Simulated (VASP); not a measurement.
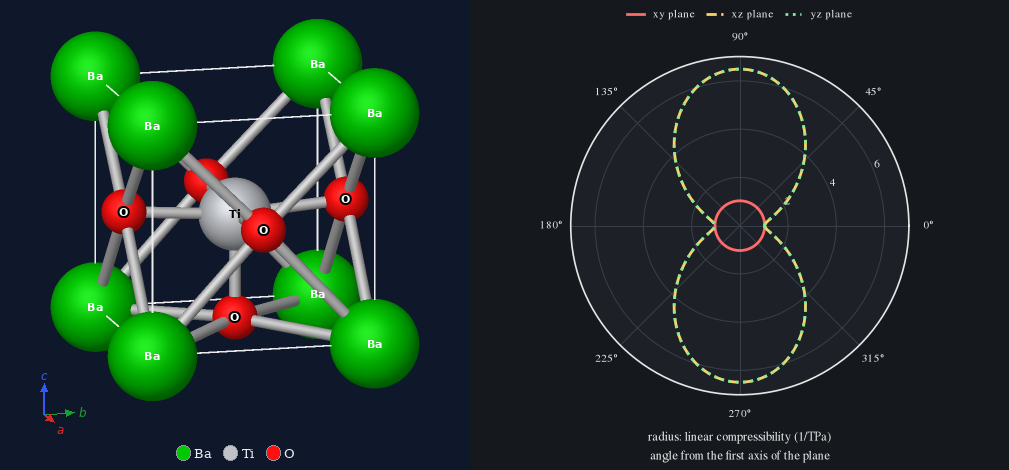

The picture above shows the linear compressibility under hydrostatic pressure as a function of direction in the xy, xz and yz planes for BaTiO₃, space group P4mm (No. 99). The cell is drawn beside the plot.

Structure:
```xyz
5
Lattice="3.9872 0.0000 0.0000 0.0000 3.9872 0.0000 0.0000 0.0000 4.1150" Properties=species:S:1:pos:R:3 pbc="T T T"
Ba    0.0000    0.0000    4.1034
Ti    1.9936    1.9936    1.9721
O     1.9936    1.9936    0.1364
O     1.9936    0.0000    2.1262
O     0.0000    1.9936    2.1262
```

Computed with VASP 6.6.1: plane-wave DFT, no spin polarisation; elastic constants in Voigt order on the axes of the given cell. Level: r2SCAN.

k mesh 8×8×8; occupations Gaussian; smearing width 0.03 eV; potentials VASP PAW PBE potentials, recommended; wave cutoff 600 eV; read at relaxed cell.

The cell shown is the relaxed one, at which the result was read.

**How much does each axis shrink under pressure?**

The linear compressibility is 1.03, 1.03 and 6.49 1/TPa along x, y and z.

Note: imaginary modes.

The computed values:

Stiffness matrix C (GPa), Voigt order:
```tsv
	xx	yy	zz	yz	xz	xy
xx	296.6	115.0	88.7	0.0	0.0	0.0
yy	115.0	296.6	88.7	0.0	0.0	0.0
zz	88.7	88.7	125.9	0.0	0.0	0.0
yz	0.0	0.0	0.0	118.9	0.0	0.0
xz	0.0	0.0	0.0	0.0	118.9	0.0
xy	0.0	0.0	0.0	0.0	0.0	131.4
```

Timing: the r2SCAN elastic-constant run behind this (5 atoms in its input) took 78 min on 2 MPI ranks of Intel Xeon 6975P-C (Granite Rapids). Launch command: `mpirun -np 2 vasp_std > vasp.out`. The host was shared, so the time is rough.
